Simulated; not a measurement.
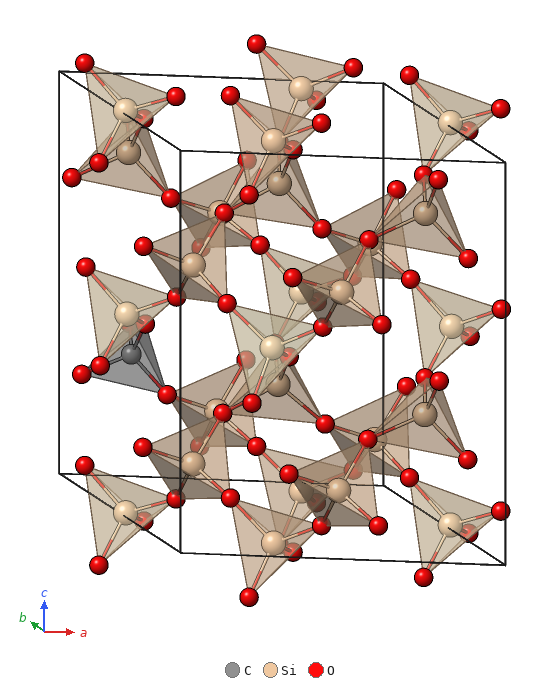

Polyhedral drawing of the structure, looking slightly off an axis. Thin lines show the simulation cell, with boundary atoms drawn in all their periodic places. Some neighbours outside the box are added.

Cell parameters: a = 8.52 Å, b = 8.52 Å, c = 10.82 Å, α = 90.00°, β = 90.00°, γ = 120.00°.

The composition is Si17CO36.

What are the crystal system and the lattice centring?

Answer. Base-centred monoclinic.

Describe the environment of the C atoms.

Answer. Four O in a tetrahedral arrangement at about 1.4 Å.

How is Si coordinated?

Answer. Each Si has four O in a tetrahedral arrangement at about 1.6 Å.

The structure comes from a measured structure from the Crystallography Open Database, repeated into a supercell with a point defect put in. The atoms were relaxed in a fixed cell with DFT, PBE, plane-wave PAW, scalar-relativistic.

Timing: the run behind this (54 atoms in its input) took 14 min of wall time on one thread of Arm Neoverse V1, with a peak memory of 1.7 GiB. The host was shared, and the program was a development build.
